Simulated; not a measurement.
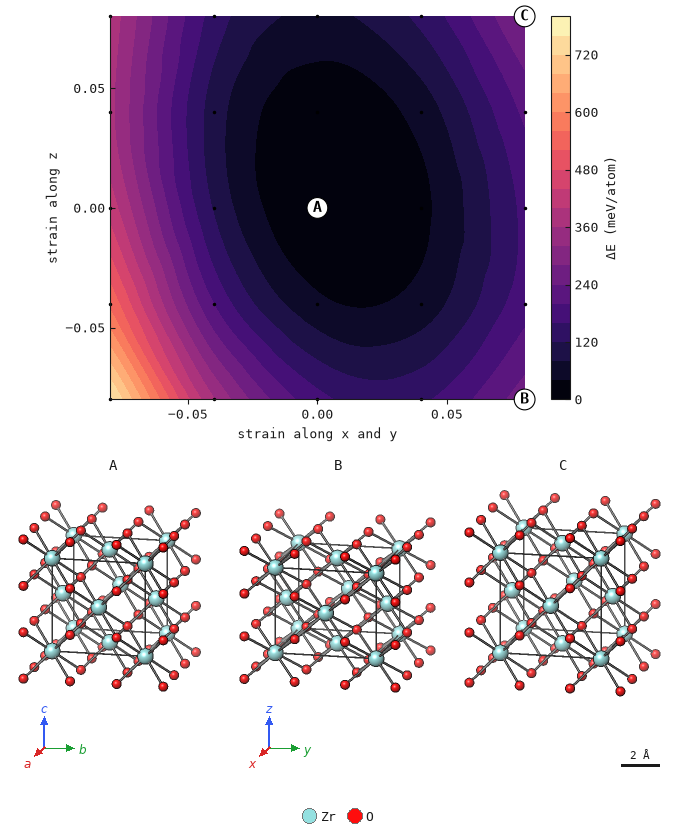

Energy scan for solid ZrO2 (Fm-3m), in which the cell is strained equally along x and y and separately along z, with the atoms kept at their fractional coordinates. x, y and z are the Cartesian axes of the input. The map is interpolated between the computed points (dots). The lettered frames are marked on it. Style: ball-and-stick. Shown: the conventional cell (4 times the calculation's cell), slightly off an axis. Lengths and directions refer to the drawn axes.

Theory: DFT PBE, scalar-relativistic, plane waves, PAW. (plane-wave cutoff 420 eV; k-point mesh 8 × 8 × 8; occupations gaussian; smearing width 0.05 eV; no spin polarisation). Energies (free energies at the smearing named) are counted from the cell as listed in its source, which wasn't relaxed.

**Where is the lowest point of the map, and what else does it tell?**

In pairs of (strain along x and y; strain along z): the lowest computed point lies at (0.000, 0.000) (0 meV/atom), the highest at (−0.080, −0.080) (769 meV/atom). The valley is tilted: raising the in-plane strain is made harder by raising the strain along z. Over the ranges scanned the energy rises more along the first axis, the in-plane strain. The pressure runs from −31.2 GPa at (0.080, 0.080) to 116.6 GPa at (−0.080, −0.080). The frames lie at A (0.000, 0.000): 0 meV/atom, B (0.080, −0.080): 260 meV/atom, C (0.080, 0.080): 288 meV/atom.

Time and hardware: 25 of the runs behind this (PBE single point; inputs of 3 atoms) took 0.96 to 2.7 s of wall time each (median 1.7 s), on one thread of Arm Neoverse V1 or Intel Xeon at 2.7 GHz. Launch command: `dft run input.yaml --threads 1 --pin off --max-ram 2560MiB --backend cpu --events-out ev --progress --plain --runs-dir out`. The hosts were shared, so the times are rough. The program was a development build.
